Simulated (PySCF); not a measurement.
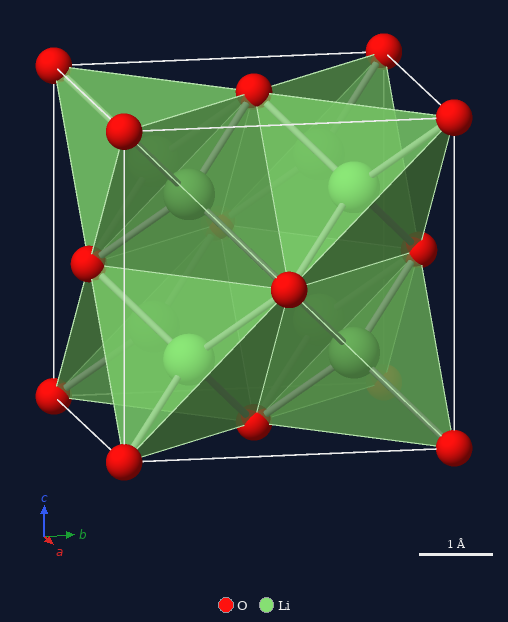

Figure 1. The structure as given in the input (polyhedral view of the cell 4 times as large as that of the calculation, set on its symmetry axes, seen slightly off an axis; polyhedra are completed across the faces of the cell). An atom can appear more than once, as a periodic image.

Li₂O: charges calculation

- system: Li₂O (Fm-3m, 3 atoms in the cell)
- method: Kohn-Sham DFT of a periodic cell in Gaussian orbitals, PBE0(a), pob-dzvp-rev2 (all-electron), no spin polarisation (PySCF 2.14.0)

The structure derives from a Materials Project entry. It belongs to a series of runs on one base structure; here: exact exchange share = 0.75.

The input
```python
import json
import numpy as np
from pyscf.pbc import gto, scf, dft, df

cell = gto.Cell()
cell.basis = 'pob-dzvp-rev2'
cell.fromfile('Li2O.cif')
cell.exp_to_discard = 0.1
cell.precision = 1e-08
cell.max_memory = 5040  # MB
cell.verbose = 4
cell.build()

res = {}
kpts = cell.make_kpts([3, 3, 3])
mf = dft.KRKS(cell, kpts, xc='0.75*HF + 0.25*GGA_X_PBE, GGA_C_PBE', exxdiv='ewald')
mf = mf.density_fit()
mf.with_df._cderi = 'cderi.h5'  # three-centre integrals saved by an earlier run on this cell, basis and mesh
mf.conv_tol = 1e-07
mf.max_cycle = 60

mf.kernel()
res.update(converged=bool(mf.converged), e_tot=mf.e_tot, nelec=cell.nelectron, nao=cell.nao, mesh=list(map(int, cell.mesh)), a=cell.lattice_vectors().tolist(), coords=cell.atom_coords().tolist(),
           mo_energy=[np.real(x).tolist() for x in mf.mo_energy], mo_occ=[np.real(x).tolist() for x in mf.mo_occ])
res.update(kpts=cell.get_scaled_kpts(kpts).tolist())
res['parts'] = {k: float(np.real(v)) for k, v in mf.scf_summary.items() if np.isscalar(v)}
json.dump(res, open('results.json', 'w'))
if not mf.converged:
    raise SystemExit('SCF not converged')

print('levels (eV)')
for i, kp in enumerate(res['kpts'][:40]):
    print('k %7.4f %7.4f %7.4f  ' % tuple(kp), ' '.join('%.3f' % (x * 27.211386) for x in res['mo_energy'][i][:12]))

# Mulliken populations
dm, s = np.asarray(mf.make_rdm1()), np.asarray(mf.get_ovlp())
sites = cell.aoslice_by_atom()[:, 2:]
tot = np.einsum('kij,kji->i', dm, s).real / len(kpts)
res['mulliken'] = [cell.atom_charge(i) - tot[a0:a1].sum() for i, (a0, a1) in enumerate(sites)]
print('Mulliken charges', np.round(res['mulliken'], 5))
res['meta_lowdin'] = mf.mulliken_meta()[1].tolist()
res['done'] = True
json.dump(res, open('results.json', 'w'))
```

File Li2O.cif
```
data_Li2O
_cell_length_a 3.29066902
_cell_length_b 3.29066902
_cell_length_c 3.29066902
_cell_angle_alpha 60.00000000
_cell_angle_beta 60.00000000
_cell_angle_gamma 60.00000000
_space_group_name_H-M_alt 'P1'
_space_group_name_Hall 'P 1'
_space_group_IT_number 1
loop_
_space_group_symop_operation_xyz
'x,y,z'
loop_
_atom_site_label
_atom_site_type_symbol
_atom_site_symmetry_multiplicity
_atom_site_Wyckoff_symbol
_atom_site_fract_x
_atom_site_fract_y
_atom_site_fract_z
_atom_site_occupancy
O1 O 1 a 0.0000000000 0.0000000000 0.0000000000 1
Li1 Li 1 a 0.2500000000 0.2500000000 0.2500000000 1
Li2 Li 1 a 0.7500000000 0.7500000000 0.7500000000 1
```

Command:
```bash
OMP_NUM_THREADS=4 python -u run.py > log
```

Log
```
Discarded 0 diffused primitive functions, 0 contracted functions

******** <class 'pyscf.pbc.dft.krks.KRKS'> ********
method = KRKS
initial guess = minao
damping factor = 0
level_shift factor = 0
DIIS = <class 'pyscf.scf.diis.CDIIS'>
diis_start_cycle = 1
diis_space = 8
diis_damp = 0
SCF conv_tol = 1e-07
SCF conv_tol_grad = None
SCF max_cycles = 60
direct_scf = True
direct_scf_tol = 1e-13

******** PBC SCF flags ********
N kpts = 27
Exchange divergence treatment (exxdiv) = ewald
    madelung (= occupied orbital energy shift) = 0.1737828651891699
    Total energy shift due to Ewald probe charge = -1/2 * Nelec*madelung = -1.21648005632
DF object = <pyscf.pbc.df.df.GDF object>
XC functionals = 0.75*HF + 0.25*GGA_X_PBE, GGA_C_PBE
small_rho_cutoff = 0
radial grids:
    Treutler-Ahlrichs [JCP 102, 346 (1995); DOI:10.1063/1.469408] (M4) radial grids

becke partition: Becke, JCP 88, 2547 (1988); DOI:10.1063/1.454033
pruning grids: <function nwchem_prune>
grids dens level: 3
symmetrized grids: False
atomic radii adjust function: <function treutler_atomic_radii_adjust>
Set gradient conv threshold to 0.000316228

******** <class 'pyscf.pbc.df.rsdf_builder._RSNucBuilder'> ********
mesh = [11 11 11] (1331 PWs)
ke_cutoff = 12.761555411769994
omega = 0.45130905850365344
exclude_d_aux = False
exclude_dd_block = True
j2c_eig_always = False
has_long_range = True
tot grids = 38612
cell vol = 170.033389  sum(weights) = 169.992247
nelec by numeric integration = 13.999913556912736
init E= -91.880024985642
  HOMO = -0.0221177055592  LUMO = 0.19695345239  gap/eV = 5.96123
nelec by numeric integration = 14.000129518056802
cycle= 1 E= -90.2976500673184  delta_E= 1.58  |g|= 0.77  |ddm|= 24.4
  HOMO = -0.0761501569412  LUMO = 0.383203776865  gap/eV = 12.49966
nelec by numeric integration = 14.000144724548814
cycle= 2 E= -90.3039820010428  delta_E= -0.00633  |g|= 0.315  |ddm|=  1.1
  HOMO = -0.0967782445553  LUMO = 0.384379611209  gap/eV = 13.09297
nelec by numeric integration = 14.000144596190385
cycle= 3 E= -90.3046354265594  delta_E= -0.000653  |g|= 0.182  |ddm|= 0.344
  HOMO = -0.0897230461637  LUMO = 0.388452860175  gap/eV = 13.01183
nelec by numeric integration = 14.000146760009146
cycle= 4 E= -90.304868462106  delta_E= -0.000233  |g|= 0.0101  |ddm|= 0.109
  HOMO = -0.0895098253713  LUMO = 0.389174571796  gap/eV = 13.02567
nelec by numeric integration = 14.000147223113025
cycle= 5 E= -90.3048706852116  delta_E= -2.22e-06  |g|= 0.00121  |ddm|= 0.0235
  HOMO = -0.0894960848927  LUMO = 0.389243275438  gap/eV = 13.02716
nelec by numeric integration = 14.000147263032002
cycle= 6 E= -90.3048707131549  delta_E= -2.79e-08  |g|= 0.000179  |ddm|= 0.00226
  HOMO = -0.0894988556666  LUMO = 0.38924270786  gap/eV = 13.02722
```

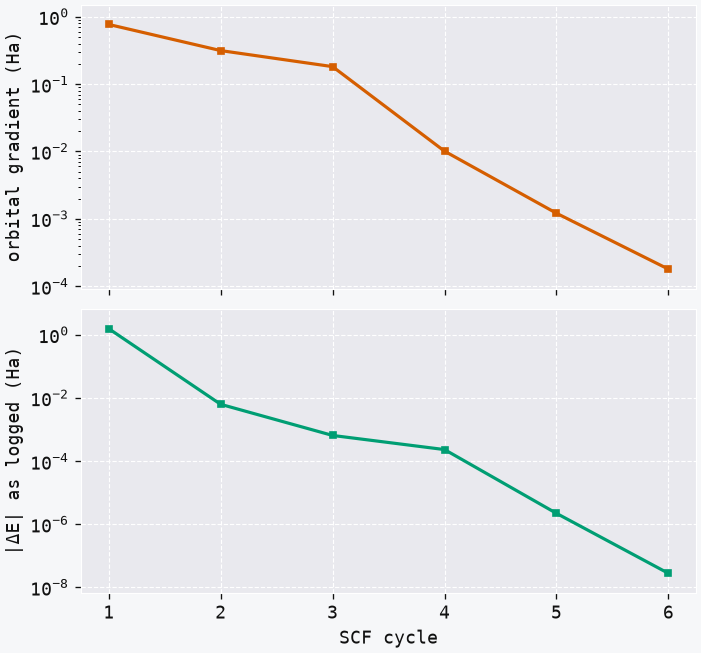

Figure 2. Convergence of the self-consistent field: orbital gradient and size of the energy change against the SCF cycle. The residual falls at every step.

```
nelec by numeric integration = 14.000147262941933
Extra cycle  E= -90.3048707140225  delta_E= -8.68e-10  |g|= 7.15e-05  |ddm|= 0.000327
converged SCF energy = -90.3048707140225
levels (eV)
k  0.0000  0.0000  0.0000   -537.480 -53.044 -52.750 -21.587 -2.436 -2.436 -2.435 10.592 18.214 18.216 18.216 26.172
k  0.0000  0.0000  0.3333   -537.479 -52.960 -52.813 -21.350 -4.854 -2.817 -2.817 13.378 17.540 18.487 18.489 24.110
k  0.0000  0.0000  0.6667   -537.479 -52.960 -52.813 -21.350 -4.854 -2.817 -2.817 13.378 17.540 18.487 18.489 24.110
k  0.0000  0.3333 -0.0000   -537.479 -52.960 -52.813 -21.350 -4.854 -2.817 -2.817 13.378 17.541 18.486 18.487 24.108
k  0.0000  0.3333  0.3333   -537.478 -52.956 -52.809 -21.284 -4.081 -3.602 -3.602 11.668 19.563 19.564 20.411 20.504
k  0.0000  0.3333  0.6667   -537.478 -52.879 -52.879 -21.194 -4.820 -4.147 -3.410 13.608 17.055 19.719 20.421 23.939
k  0.0000  0.6667 -0.0000   -537.479 -52.960 -52.813 -21.350 -4.854 -2.817 -2.817 13.378 17.541 18.486 18.487 24.108
k  0.0000  0.6667  0.3333   -537.478 -52.879 -52.879 -21.194 -4.820 -4.147 -3.410 13.608 17.055 19.719 20.421 23.939
k  0.0000  0.6667  0.6667   -537.478 -52.956 -52.809 -21.284 -4.081 -3.602 -3.602 11.668 19.563 19.564 20.411 20.504
k  0.3333 -0.0000 -0.0000   -537.479 -52.960 -52.813 -21.350 -4.854 -2.817 -2.817 13.377 17.540 18.487 18.489 24.108
k  0.3333 -0.0000  0.3333   -537.478 -52.956 -52.809 -21.284 -4.081 -3.602 -3.602 11.668 19.561 19.563 20.412 20.506
k  0.3333 -0.0000  0.6667   -537.478 -52.879 -52.879 -21.194 -4.820 -4.147 -3.410 13.609 17.055 19.718 20.421 23.941
k  0.3333  0.3333 -0.0000   -537.478 -52.956 -52.809 -21.284 -4.081 -3.602 -3.602 11.668 19.561 19.563 20.412 20.506
k  0.3333  0.3333  0.3333   -537.479 -52.960 -52.813 -21.350 -4.854 -2.817 -2.817 13.377 17.540 18.487 18.489 24.108
k  0.3333  0.3333  0.6667   -537.478 -52.879 -52.879 -21.194 -4.820 -4.147 -3.410 13.609 17.055 19.718 20.421 23.941
k  0.3333  0.6667 -0.0000   -537.478 -52.879 -52.879 -21.194 -4.820 -4.147 -3.410 13.609 17.054 19.718 20.421 23.942
k  0.3333  0.6667  0.3333   -537.478 -52.879 -52.879 -21.194 -4.820 -4.147 -3.410 13.609 17.054 19.718 20.421 23.942
k  0.3333  0.6667  0.6667   -537.478 -52.879 -52.879 -21.194 -4.820 -4.147 -3.410 13.608 17.054 19.720 20.421 23.939
k  0.6667 -0.0000 -0.0000   -537.479 -52.960 -52.813 -21.350 -4.854 -2.817 -2.817 13.377 17.540 18.487 18.489 24.108
k  0.6667 -0.0000  0.3333   -537.478 -52.879 -52.879 -21.194 -4.820 -4.147 -3.410 13.609 17.055 19.718 20.421 23.941
k  0.6667 -0.0000  0.6667   -537.478 -52.956 -52.809 -21.284 -4.081 -3.602 -3.602 11.668 19.561 19.563 20.412 20.506
k  0.6667  0.3333 -0.0000   -537.478 -52.879 -52.879 -21.194 -4.820 -4.147 -3.410 13.609 17.054 19.718 20.421 23.942
k  0.6667  0.3333  0.3333   -537.478 -52.879 -52.879 -21.194 -4.820 -4.147 -3.410 13.608 17.054 19.720 20.421 23.939
k  0.6667  0.3333  0.6667   -537.478 -52.879 -52.879 -21.194 -4.820 -4.147 -3.410 13.609 17.054 19.718 20.421 23.942
k  0.6667  0.6667 -0.0000   -537.478 -52.956 -52.809 -21.284 -4.081 -3.602 -3.602 11.668 19.561 19.563 20.412 20.506
k  0.6667  0.6667  0.3333   -537.478 -52.879 -52.879 -21.194 -4.820 -4.147 -3.410 13.609 17.055 19.718 20.421 23.941
k  0.6667  0.6667  0.6667   -537.479 -52.960 -52.813 -21.350 -4.854 -2.817 -2.817 13.377 17.540 18.487 18.489 24.108
Mulliken charges [-1.23641  0.6182   0.6182 ]
 ** Mulliken pop on meta-lowdin orthogonal AOs **
 ** Mulliken pop  **
pop of  0 O 1s            1.99997
pop of  0 O 2s            1.76860
pop of  0 O 3s            0.00454
pop of  0 O 2px           1.77850
pop of  0 O 2py           1.77847
pop of  0 O 2pz           1.77846
pop of  0 O 3px           0.01383
pop of  0 O 3py           0.01384
pop of  0 O 3pz           0.01383
pop of  0 O 3dxy          0.00056
pop of  0 O 3dyz          0.00063
pop of  0 O 3dz^2         0.00049
pop of  0 O 3dxz          0.00063
pop of  0 O 3dx2-y2       0.00056
pop of  1 Li 1s           1.99962
pop of  1 Li 2s           0.38846
pop of  1 Li 3s           0.00049
pop of  1 Li 2px          0.01166
pop of  1 Li 2py          0.01166
pop of  1 Li 2pz          0.01166
pop of  2 Li 1s           1.99962
pop of  2 Li 2s           0.38846
pop of  2 Li 3s           0.00049
pop of  2 Li 2px          0.01166
pop of  2 Li 2py          0.01166
pop of  2 Li 2pz          0.01166
 ** Mulliken atomic charges  **
charge of    0O =     -1.15289
charge of    1Li =      0.57644
charge of    2Li =      0.57644
```

Key numbers

- outcome: converged
- space group (tolerance 0.01 Å): Fm-3m (225)
- electrons in bands: 14
- free energy: −2457.3207 eV
- total energy: −2457.3207 eV
- Fermi energy: −2.435 eV
- gap on the k-point mesh: 13.03 eV
- hardware: 4 threads of Arm Neoverse V2, 24 GiB of memory available, shared host
- wall time: 38 s (CPU time 1.9 min)
- peak memory: 1.8 GiB

Remarks

Points of doubt noted for this run: mesh coarse for exact exchange. The mesh needn't hold the band edges, so the true gap of this method can differ. The k-point mesh may be coarse for a cell of this size, so the results may not be converged.
